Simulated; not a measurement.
System: Li₂Se, space group Fm-3m (No. 225).

Structure:
```
Li Se
1.0
     0.00000    2.97245    2.97245
     2.97245    0.00000    2.97245
     2.97245    2.97245    0.00000
Li Se
2 1
Direct
  0.25000 0.25000 0.25000
  0.75000 0.75000 0.75000
  0.00000 0.00000 0.00000
```

Computed with an electronic-structure code: perturbation theory at the zone centre of a relaxed insulator, optical modes (intensities summed over a level), dielectric tensors and Born charges, a negative frequency is imaginary, spin-unpolarised plane waves. Level: PBEsol.

- periodic directions: 3
- potentials: PAW
- wave cutoff: 420 eV
- k mesh: 6×6×6

Predict the infrared spectrum of the zone-centre phonons.

The strongest infrared line is at 286.0 cm⁻¹, the only infrared-active level.

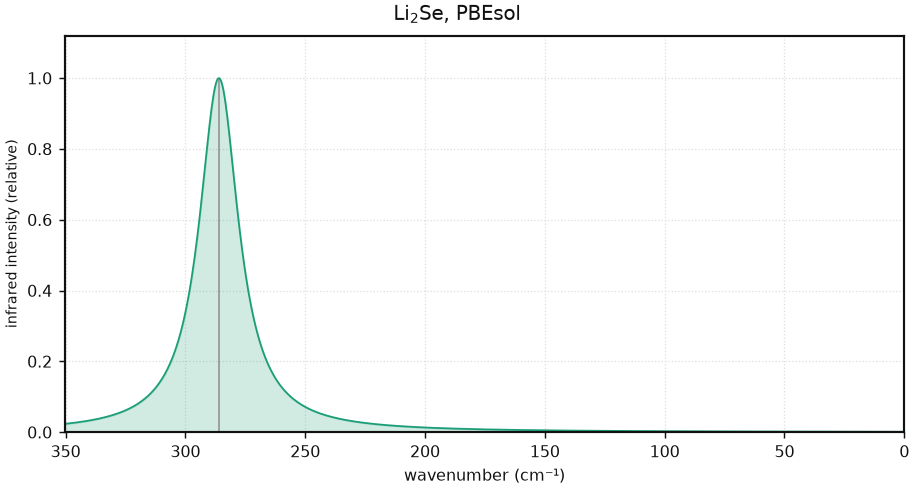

Lines are broadened by Lorentzians of 20 cm⁻¹ full width; the spectrum is scaled to its strongest line. These are zero-field (TO) frequencies; inactive modes don't show.

Keep in mind: response not fully shown to be converged on the k mesh.

The PBEsol phonon run behind this needed 19 s of wall time on 2 threads of Arm Neoverse V1. Command: `dft run input.yaml --threads 2 --pin off --max-ram 2211MiB --backend cpu --events-out ev --progress --plain --runs-dir out`. The host was shared with other jobs. The program was a development build.
